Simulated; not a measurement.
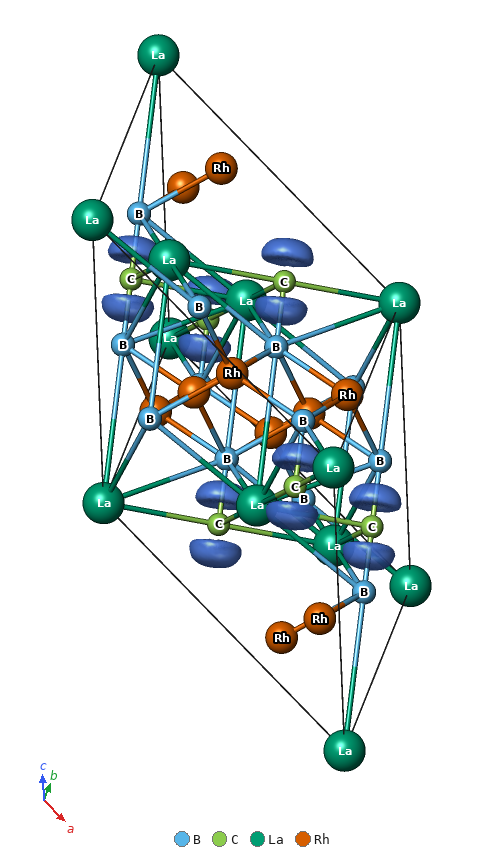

LaB₂Rh₂C. Isosurface of the electron localisation function at 0.8 (blue), seen at an oblique angle. Core shells and regions of very low density are left out. Sticks mark near contacts.

Space group I4/mmm; a structure from a database of computed crystals, not necessarily the ambient phase; computed without spin polarisation.

Level of theory: DFT PBEsol, scalar-relativistic, plane waves, PAW.

### Identify the bonds, lone pairs and shells in this picture.

At this value the surface marks out ten regions between bonded B–C atoms, counted in one cell of 30 atoms. Any copies at cell faces, edges or corners count once.

Values along the shortest contacts:
B–C (1.50 Å): the ELF peaks at about 0.90 between the atoms. B–Rh (2.20 Å): the ELF peaks at about 0.65 in the valence shell of B, 0.7 Å from its nucleus, and is about 0.35 at the midpoint.

### Metal or insulator at this level of theory?

It has no gap at the Fermi level at this level of theory.

Cost: the PBEsol single point behind this (30 atoms in its input) took 11 s on 8 threads of Arm Neoverse V2, with a peak memory of 2.9 GiB. The host was shared with other jobs. The program was a development build.
